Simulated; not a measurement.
**A series of single points on SiO2**

System: SiO2 (P1, 9 atoms in the cell).
Method: DFT PBE, scalar-relativistic, plane waves, PAW, no spin polarisation.

The 8 runs differ only in the geometry, by a shift of atoms along one path in a fixed cell. The shift s is measured from run 5: Si1 moves along the Cartesian direction (0.58, 0.58, 0.58), and Si2 and Si3 with it in fixed proportion. The structure derives from an entry of the Crystallography Open Database.

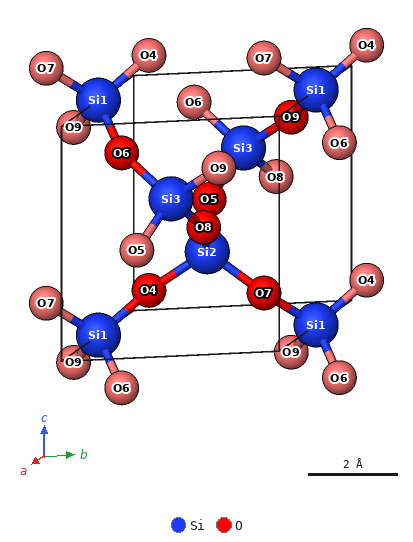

Figure 1. The structure of run 5 (ball-and-stick view of the cell of the calculation, seen slightly off an axis; neighbours outside the cell are drawn fainter; atoms are numbered from 1 in the order of the input). An atom can appear more than once, as a periodic image.

### Input of run 5
```yaml
crystal:
  lattice:
    - [4.997101929, 0.0, 0.0]
    - [-2.4985509645, 4.3276172158, 0.0]
    - [0.0, 0.0, 5.4574]
  atoms:
    - { symbol: Si, position: [0.5091121175, 0.006670533, 0.0052896092] }
    - { symbol: Si, position: [0.5091121175, 0.506670533, 0.3386229426] }
    - { symbol: Si, position: [0.0091121175, 0.506670533, 0.6719562759] }
    - { symbol: O, position: [0.4155, 0.20775, 0.1666666667] }
    - { symbol: O, position: [0.20775, 0.4155, 0.5] }
    - { symbol: O, position: [0.79225, 0.20775, 0.8333333333] }
    - { symbol: O, position: [0.5845, 0.79225, 0.1666666667] }
    - { symbol: O, position: [0.79225, 0.5845, 0.5] }
    - { symbol: O, position: [0.20775, 0.79225, 0.8333333333] }
basis:
  ecutwfc: 420
kpoints:
  mp_grid: { grid: [6, 6, 4] }
hamiltonian:
  xc: pbe
scf:
  occupations: { method: gaussian, width: 0.05 }
output:
  forces: true
  stress: true
  eigenvalues: true
```

Command:
```bash
dft run input.yaml --threads 4 --pin off --max-ram 9216MiB --backend cpu --events-out ev --progress --plain --runs-dir out
```

Run 7 differs from it as follows:
```diff
-    - { symbol: Si, position: [0.5091121175, 0.006670533, 0.0052896092] }
-    - { symbol: Si, position: [0.5091121175, 0.506670533, 0.3386229426] }
-    - { symbol: Si, position: [0.0091121175, 0.506670533, 0.6719562759] }
+    - { symbol: Si, position: [0.5159462057, 0.0116734328, 0.0092568162] }
+    - { symbol: Si, position: [0.5159462057, 0.5116734328, 0.3425901495] }
+    - { symbol: Si, position: [0.0159462057, 0.5116734328, 0.6759234828] }
```

### Results, with one run withheld

```tsv
run	shift s of Si1 (Å)	free energy per atom, from the lowest run given (meV)	pressure (GPa)	gap on the mesh (eV)	force along the path (eV/Å)
1	−0.1500	63.10	14.90	5.89	12.322
2	−0.1250	33.39	14.03	5.90	9.097
3	−0.0750	0.00	13.04	5.93	2.977
4	−0.0250	0.00	13.04	5.93	−2.977
5	0.0000	12.45	13.41	5.92	−5.995
6	0.0250	33.39	14.03	5.90	−9.097
7	0.0375	?	?	?	?
8	0.0500	63.10	14.90	5.88	−12.322
```

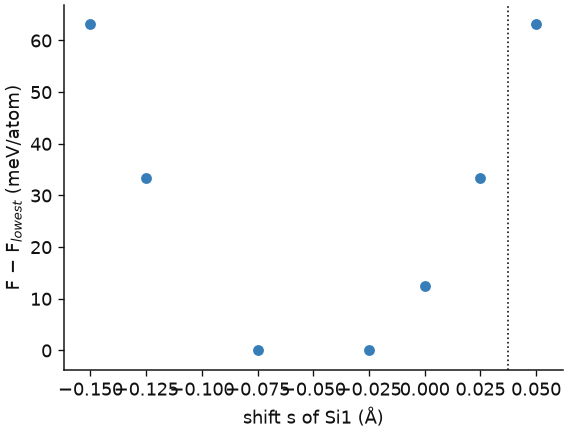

Figure 2. Free energy per atom of the runs given; the dotted line marks run 7.

Fit the runs given and predict run 7.

A cubic polynomial in the coordinate, fitted to the 7 runs given, misses them by at most 0.19 meV per atom. With x = s + 0.0429, it reads F = −3.9701 + 94.972 x + 6732.5 x² + 66.741 x³ (meV per atom). At run 7 it gives 47.22 meV per atom, and the run itself gives 47.12. The slope of the fit gives a force −dF/ds of −10.610 eV/Å along the path (summed over the atoms that move), and the printed forces give −10.691 eV/Å. The fit has its minimum at s = −0.0500 Å. The gap on the mesh lies between 5.88 eV (run 8) and 5.93 eV (run 3); run 7 has 5.89 eV. These are gaps of this functional on this mesh, which can miss the band edges; they aren't the measured gap.

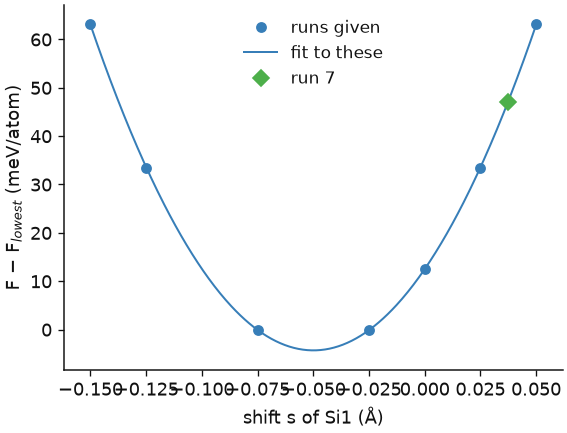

Figure 3. The fit and the withheld run.

### Output, shortened to warnings, some set-up lines, iterations and results (run 7)
```
Basis set: ecut = 420 eV, 2317 PW (Γ), exchange–correlation on 72×72×80 points (8 copies of the dense FFT grid, shifted against one another)
Symmetry: 1 space group operations
k-points: 76 of 144 (time reversal used)
Initial density: superposition of atomic densities (neutral atoms: chi_scale 0, normalization atom), corrected by the library's trained network
[...]
SCF iter   1: F=—  HF=-5321.424381 eV  |F-HF|=—  |Δ(HF+E_count)|=         —  Δρ=1.55e-3  dr2=1.58e-3  ethr=1.77e-3  ⟨swp⟩=6.9  Hψ=13964  notcnv=0  defer=60
SCF iter   2: F=—  HF=-5321.426417 eV  |F-HF|=—  |Δ(HF+E_count)|=   2.04e-3  Δρ=6.81e-4  dr2=2.05e-4  ethr=3.29e-6  ⟨swp⟩=2.4  Hψ=5062  notcnv=0  defer=95
SCF iter   3: F=—  HF=-5321.426847 eV  |F-HF|=—  |Δ(HF+E_count)|=   4.30e-4  Δρ=2.54e-4  dr2=4.21e-5  ethr=4.27e-7  ⟨swp⟩=2.9  Hψ=4743  notcnv=0  defer=38
SCF iter   4: F=—  HF=-5321.426909 eV  |F-HF|=—  |Δ(HF+E_count)|=   6.26e-5  Δρ=4.61e-5  dr2=1.89e-6  ethr=8.77e-8  ⟨swp⟩=2.0  Hψ=3787  notcnv=0  defer=38
SCF iter   5: F=—  HF=-5321.426912 eV  |F-HF|=—  |Δ(HF+E_count)|=   2.10e-6  Δρ=1.44e-5  dr2=2.78e-7  ethr=3.95e-9  ⟨swp⟩=3.0  Hψ=4785  notcnv=0  defer=38
SCF iter   6: F=—  HF=-5321.426912 eV  |F-HF|=—  |Δ(HF+E_count)|=   2.63e-7  Δρ=1.14e-5  dr2=1.14e-7  ethr=2.08e-10  ⟨swp⟩=10.2  Hψ=12222  notcnv=0
SCF iter   7: F=-5321.426912 eV  HF=-5321.426912 eV  |F-HF|=4.76e-9  |Δ(HF+E_count)|=   1.46e-8  Δρ=2.34e-6  dr2=5.72e-9  ethr=2.08e-10  ⟨swp⟩=4.3  Hψ=7984  notcnv=0
SCF 1 converged in 7 iterations: F = -5321.426912 eV  dr2 = 5.72e-9
SCF converged after 7 iterations
Free energy (F): -5321.426912 eV
Harris-Foulkes:  -5321.426912 eV  (|F-HF|=4.76e-9)
Internal energy: -5321.426912 eV  (E = F + TS)
E sigma→0 (E₀):  -5321.426912 eV
Fermi energy:    5.149425 eV
--- Per-component energies (eV) ---
  E_band       = -230.403284
  E_kinetic    = 1218.341777
  E_local      = -3148.084747  (includes V_loc(G=0)·N_el)
  E_nonlocal   = 364.290391
  E_hartree    = 1140.841414
  E_xc         = -615.224397
  E_vxc        = -714.346387  (∫ρ·V_xc dr)
  E_paw        = -2496.062538  (= ΣΔE_a)
  E_vpaw       = -232.302521  (= ΣTr[D̂ρ^β])
  E_aug_tail   = 0.015778  (compensation charges beyond the density's cutoff)
  E_ewald      = -1785.544590
  E_smearing   = -0.000000  (= −TS)
  E_closure    = -0.000000  (closes the sum)
  Σ components = -5321.426912   (vs F -5321.426912, Δ=0.00e0)
--- Forces (eV/Å), atoms counted from 1 ---
  atom   1  Si    -1.82651456    -1.32557326    -1.48349151
  atom   2  Si    -2.89128462    -2.20378279    -2.28039884
  atom   3  Si    -1.52086722    -2.70923525    -2.27644872
  atom   4  O     -1.02044493     1.35565299     1.28627141
  atom   5  O      0.46146846    -0.20835010    -0.22796933
  atom   6  O      1.10599374     0.71501342    -0.80754361
  atom   7  O      1.05367929    -0.21171094     0.52447884
  atom   8  O      3.44185683     0.96518632     2.51868344
  atom   9  O      1.19612536     3.62282724     2.74644259
  max |Σ_I F_I| component: 2.76e-5 eV/Å
--- Stress (GPa, compression-positive) ---
       14.366478       0.209560       1.219682
        0.209557      14.370191       1.094460
        1.219684       1.094466      14.561012
  P = ⅓ Tr σ = 14.4326 GPa (144.326 kbar)
```

Cost: 8 timed runs behind this (PBE single point; inputs of 9 atoms) took 6.2 to 7.6 s of wall time each (median 7.4 s), on 4 threads of Arm Neoverse V2. The hosts were shared, and the program was a development build.
